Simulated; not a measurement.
System: TiOs.

Space group Pm-3m. Spin-orbit coupling, left out here, splits and shifts the levels of such heavy elements, by tenths of an eV up to several eV.

```yaml
crystal:
  lattice:
    - [3.08000, 0.00000, 0.00000]
    - [0.00000, 3.08000, 0.00000]
    - [0.00000, 0.00000, 3.08000]
  atoms:
    - { symbol: Ti, position: [0.50000, 0.50000, 0.50000] }
    - { symbol: Os, position: [0.00000, 0.00000, 0.00000] }
```

Method: DFT r2SCAN, scalar-relativistic, plane waves, PAW.

> What makes up the frontier states of this crystal?

The calculation finds no gap at the Fermi level. The states at the Fermi level: Ti 3d (60 %) and Os 5d (25 %) by Löwdin projection on a minimal orbital set; in space Os about 55 % and Ti about 45 %. The two measures disagree here: the projection uses a minimal set of atomic orbitals, while the spatial cells share out diffuse density by volume.

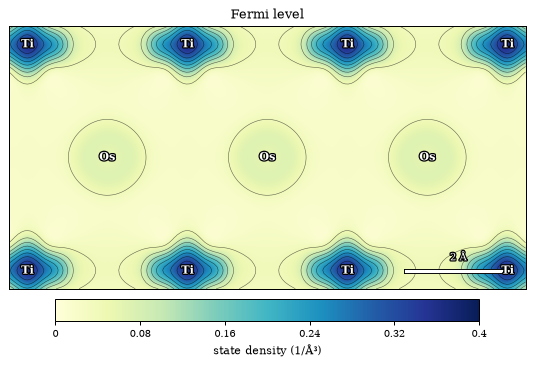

Computed densities of these states (window −0.25 to +0.25 eV about the Fermi level) on the (11̄0) plane of the conventional cell.

The plotted fields are those of the smooth pseudo-waves, so they aren't physical inside the PAW spheres.

Cost of the run: 8.8 s on 1 thread of Arm Neoverse N1, on a shared host, peak memory 0.4 GiB.
